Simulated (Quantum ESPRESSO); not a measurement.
# Ba: density-of-states run (part 2 of 2)

Continued. System: Ba (Im-3m, 1 atom in the cell). Method: Kohn-Sham DFT of a periodic cell, HLE16, spin-orbit coupling, PseudoDojo 0.4 FR PBE stringent, no spin polarisation (Quantum ESPRESSO 7.5); cutoff 1224.51 eV, 8×8×8 k-mesh, fermi-dirac of 0.025 eV. The structure derives from an entry of the Crystallography Open Database.

Geometry of the input (Å; fractional positions):
```
-2.5065  2.5065  2.5065
2.5065  -2.5065  2.5065
2.5065  2.5065  -2.5065
Ba 0.0000  0.0000  0.0000
```

**Log, continued**
```
          k = 0.4330 0.2165 0.2165 (  6125 PWs)   bands (ev):

   -26.0050 -26.0050 -12.2607 -12.2607 -10.1611 -10.1611 -10.0047 -10.0047
     4.3221   4.3221   5.1681   5.1681   5.5281   5.5281   7.6008   7.6008
     8.1610   8.1610   9.3974   9.3974

          k = 0.5413 0.3248 0.2165 (  6119 PWs)   bands (ev):

   -26.0017 -26.0017 -12.2725 -12.2725 -10.1783 -10.1783 -10.0224 -10.0224
     4.6242   4.6242   5.2390   5.2390   5.3378   5.3378   7.7603   7.7603
     8.1891   8.1891   9.7858   9.7860

          k = 0.2165 0.2165 0.2165 (  6153 PWs)   bands (ev):

   -26.0160 -26.0160 -12.2214 -12.2214 -10.0945 -10.0945  -9.9610  -9.9610
     3.5011   3.5011   5.5197   5.5197   5.5450   5.5450   7.7949   7.7949
     7.8873   7.8873   8.2950   8.2950

          k = 0.3248 0.3248 0.2165 (  6114 PWs)   bands (ev):

   -26.0075 -26.0075 -12.2533 -12.2533 -10.1488 -10.1488  -9.9971  -9.9971
     4.2386   4.2386   5.2832   5.2832   5.3348   5.3348   7.9504   7.9504
     8.1598   8.1599   9.3926   9.3926

          k = 0.4330 0.4330 0.2165 (  6118 PWs)   bands (ev):

   -26.0040 -26.0040 -12.2663 -12.2663 -10.1691 -10.1691 -10.0142 -10.0142
     4.4519   4.4519   5.2241   5.2241   5.5138   5.5138   7.9989   7.9989
     8.2694   8.2694   9.8405   9.8406

          k = 0.0000 0.0000 0.2165 (  6151 PWs)   bands (ev):

   -26.0279 -26.0279 -12.1745 -12.1745  -9.9766  -9.9766  -9.9516  -9.9516
     2.6374   2.6374   6.3099   6.3099   6.3752   6.3752   6.7168   6.7168
     6.8752   6.8752   8.1126   8.1126

          k = 0.4330 0.3248 0.3248 (  6131 PWs)   bands (ev):

   -26.0036 -26.0036 -12.2671 -12.2671 -10.1519 -10.1519 -10.0422 -10.0422
     4.8306   4.8306   5.1438   5.1438   5.2840   5.2840   8.1375   8.1375
     8.2594   8.2594   9.3884   9.3884

          k = 0.0000-0.1083 0.3248 (  6139 PWs)   bands (ev):

   -26.0170 -26.0170 -12.2145 -12.2145 -10.0641 -10.0641  -9.9768  -9.9768
     3.2934   3.2934   5.8187   5.8187   6.0689   6.0689   6.7927   6.7927
     7.4235   7.4235   8.2702   8.2702

          k =-0.0000-0.2165 0.4330 (  6130 PWs)   bands (ev):

   -26.0060 -26.0060 -12.2553 -12.2553 -10.1531 -10.1531  -9.9949  -9.9949
     3.9654   3.9654   5.4067   5.4067   5.7769   5.7769   7.1192   7.1192
     8.2769   8.2769   8.5776   8.5776

          k = 0.1083-0.1083 0.4330 (  6136 PWs)   bands (ev):

   -26.0064 -26.0064 -12.2516 -12.2516 -10.1303 -10.1303 -10.0138 -10.0138
     3.9643   3.9643   5.3203   5.3203   6.0125   6.0125   6.8876   6.8876
     8.0156   8.0156   8.4050   8.4050

          k =-0.8660-0.3248-0.3248 (  6134 PWs)   bands (ev):

   -26.0015 -26.0015 -12.2725 -12.2725 -10.1888 -10.1888 -10.0019 -10.0019
     4.1645   4.1645   5.4624   5.4624   5.6665   5.6665   7.0914   7.0914
     8.5290   8.5290   9.4017   9.4017

          k =-0.7578-0.2165-0.3248 (  6126 PWs)   bands (ev):

   -25.9990 -25.9990 -12.2780 -12.2780 -10.1809 -10.1809 -10.0341 -10.0341
     4.4669   4.4669   5.1100   5.1100   5.7308   5.7308   7.1417   7.1417
     8.2350   8.2350   9.5167   9.5167

          k =-0.6495-0.2165-0.2165 (  6086 PWs)   bands (ev):

   -25.9961 -25.9961 -12.2870 -12.2870 -10.1900 -10.1900 -10.0532 -10.0532
     4.9276   4.9276   4.9884   4.9884   5.2773   5.2773   7.8144   7.8144
     7.9182   7.9182   9.8401   9.8401

          k = 0.4330 0.4330 0.4330 (  6080 PWs)   bands (ev):

   -26.0030 -26.0030 -12.2689 -12.2689 -10.1039 -10.1039 -10.1039 -10.1039
     5.0793   5.0793   5.2136   5.2136   5.2136   5.2136   8.3089   8.3089
     8.3089   8.3089   8.8061   8.8061

          k = 0.0000 0.0000 0.4330 (  6118 PWs)   bands (ev):

   -26.0070 -26.0070 -12.2469 -12.2469 -10.0926 -10.0926 -10.0445 -10.0445
     3.8422   3.8422   5.4819   5.4819   6.4393   6.4393   6.5413   6.5413
     7.4878   7.4878   8.1893   8.1893

          k =-0.0000-0.1083 0.5413 (  6130 PWs)   bands (ev):

   -25.9971 -25.9971 -12.2803 -12.2803 -10.1567 -10.1567 -10.0720 -10.0720
     4.3727   4.3727   4.9677   4.9677   6.4810   6.4810   6.7499   6.7499
     8.1645   8.1645   8.4049   8.4049

          k =-0.8660-0.2165-0.2165 (  6126 PWs)   bands (ev):

   -25.9929 -25.9929 -12.2943 -12.2943 -10.1873 -10.1873 -10.0780 -10.0780
     4.5271   4.5271   4.8615   4.8615   6.4180   6.4180   6.6358   6.6358
     8.9089   8.9089   9.2521   9.2521

          k =-0.7578-0.1083-0.2165 (  6119 PWs)   bands (ev):

   -25.9904 -25.9904 -12.3008 -12.3008 -10.1841 -10.1841 -10.1023 -10.1023
     4.6021   4.6021   4.6683   4.6683   6.2770   6.2770   7.5026   7.5026
     8.1853   8.1853   9.5366   9.5367

          k =-0.0000-0.0000 0.6495 (  6114 PWs)   bands (ev):

   -25.9881 -25.9881 -12.3063 -12.3063 -10.1641 -10.1641 -10.1405 -10.1405
     4.4429   4.4429   4.5581   4.5581   7.2654   7.2654   7.4266   7.4266
     8.0798   8.0798   8.4913   8.4913

          k =-0.8660-0.1083-0.1083 (  6094 PWs)   bands (ev):

   -25.9844 -25.9844 -12.3174 -12.3174 -10.1833 -10.1833 -10.1514 -10.1514
     4.3834   4.3834   4.4054   4.4054   7.4486   7.4486   7.6512   7.6512
     8.9828   8.9828   9.1118   9.1118

          k =-0.8660-0.8660-0.8660 (  6098 PWs)   bands (ev):

   -25.9808 -25.9808 -12.3274 -12.3274 -10.1810 -10.1810 -10.1810 -10.1810
     4.2392   4.2392   4.2392   4.2392   8.6653   8.6653   9.0049   9.0049
     9.0049   9.0053   9.1047   9.1048

     the Fermi energy is     4.6912 ev

!    total energy              =     -59.13605199 Ry
     estimated scf accuracy    <          1.0E-10 Ry
     smearing contrib. (-TS)   =      -0.00017361 Ry
     internal energy E=F+TS    =     -59.13587838 Ry

     The total energy is F=E-TS. E is the sum of the following terms:
     one-electron contribution =     -13.51194625 Ry
     hartree contribution      =       9.23021207 Ry
     xc contribution           =     -16.43803795 Ry
     ewald contribution        =     -38.41610626 Ry

     convergence has been achieved in   9 iterations

     Forces acting on atoms (cartesian axes, Ry/au):

     atom    1 type  1   force =     0.00000000    0.00000000    0.00000000

     Total force =     0.000000     Total SCF correction =     0.000000

     Computing stress (Cartesian axis) and pressure

          total   stress  (Ry/bohr**3)                   (kbar)     P=       -9.55
  -0.00006489   0.00000000   0.00000000           -9.55        0.00        0.00
   0.00000000  -0.00006489   0.00000000            0.00       -9.55        0.00
   0.00000000   0.00000000  -0.00006489            0.00        0.00       -9.55

=------------------------------------------------------------------------------=
   JOB DONE.
=------------------------------------------------------------------------------=
```

**File pp_potential.out**
```
This program is part of the open-source Quantum ESPRESSO suite
     for quantum simulation of materials; please cite
         "P. Giannozzi et al., J. Phys.:Condens. Matter 21 395502 (2009);
         "P. Giannozzi et al., J. Phys.:Condens. Matter 29 465901 (2017);
         "P. Giannozzi et al., J. Chem. Phys. 152 154105 (2020);
          URL
     in publications or presentations arising from this work. More details at

     ./tmp/pwscf.save/

     WARNING: libxc functional with ID  545 depends
      on external parameters: check the user_guide of
      QE if you need to modify them or to check their
      default values.

     IMPORTANT: XC functional enforced from input :
     Exchange-correlation= XC-000I-000I-000I-545L-000I-000I
                           (   0   0   0 545   0   0   0)
     Any further DFT definition will be discarded
     Please, verify this is what you really want

     G-vector sticks info
     --------------------
     sticks:   dense  smooth     PW     G-vecs:    dense   smooth      PW
     Sum        1821    1821    563                49181    49181    8589

     Using Slab Decomposition

     Calling punch_plot, plot_num =  11
     Writing data to file  potential.dat
     Reading data from file  potential.dat

     Writing data to be plotted to file potential.cube
     Plot Type: 3D                     Output format: Gaussian cube

=------------------------------------------------------------------------------=
   JOB DONE.
=------------------------------------------------------------------------------=
```

**File dos.out**
```
This program is part of the open-source Quantum ESPRESSO suite
     for quantum simulation of materials; please cite
         "P. Giannozzi et al., J. Phys.:Condens. Matter 21 395502 (2009);
         "P. Giannozzi et al., J. Phys.:Condens. Matter 29 465901 (2017);
         "P. Giannozzi et al., J. Chem. Phys. 152 154105 (2020);
          URL
     in publications or presentations arising from this work. More details at

     ./tmp/pwscf.save/

     WARNING: libxc functional with ID  545 depends
      on external parameters: check the user_guide of
      QE if you need to modify them or to check their
      default values.

     IMPORTANT: XC functional enforced from input :
     Exchange-correlation= XC-000I-000I-000I-545L-000I-000I
                           (   0   0   0 545   0   0   0)
     Any further DFT definition will be discarded
     Please, verify this is what you really want

     G-vector sticks info
     --------------------
     sticks:   dense  smooth     PW     G-vecs:    dense   smooth      PW
     Sum        1821    1821    563                49181    49181    8589

     Using Slab Decomposition

     Optimized tetrahedron method used

     [opt_tetra]  Optimized tetrahedron method is used.

=------------------------------------------------------------------------------=
   JOB DONE.
=------------------------------------------------------------------------------=
```

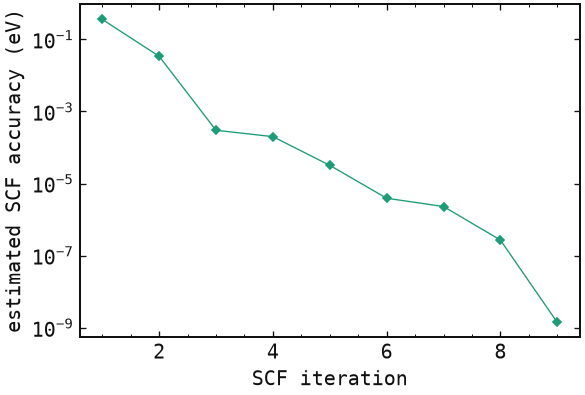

Convergence of the self-consistent field: estimated SCF accuracy against the iteration. The field takes 9 iterations in all.

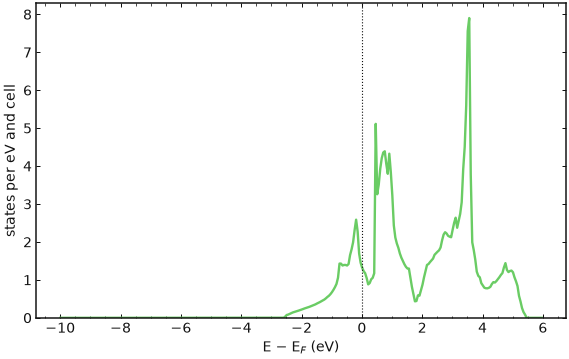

Density of states from the levels on the mesh of the run, whose fine structure reflects that mesh, with energies from the Fermi level of the run. At the top of the window the curve may fall because the computed bands end.

**Results in brief**

```tsv
quantity	value
outcome	converged
space group (tolerance 0.01 Å)	Im-3m (229)
electrons treated	10
free energy	−804.5870 eV
Fermi energy	4.691 eV
gap on the k-point mesh	none (metallic)
pressure	−0.95 GPa
largest force (length of the vector)	under 0.001 eV/Å
hardware	1 thread of AMD EPYC (Zen 3), 24 GiB of memory available, shared host
wall time	3.6 min
peak memory	0.33 GiB
```

**Notes**

Further notes kept with the run: potentials made for another functional. Points of doubt noted for this run: potentials made for another functional.
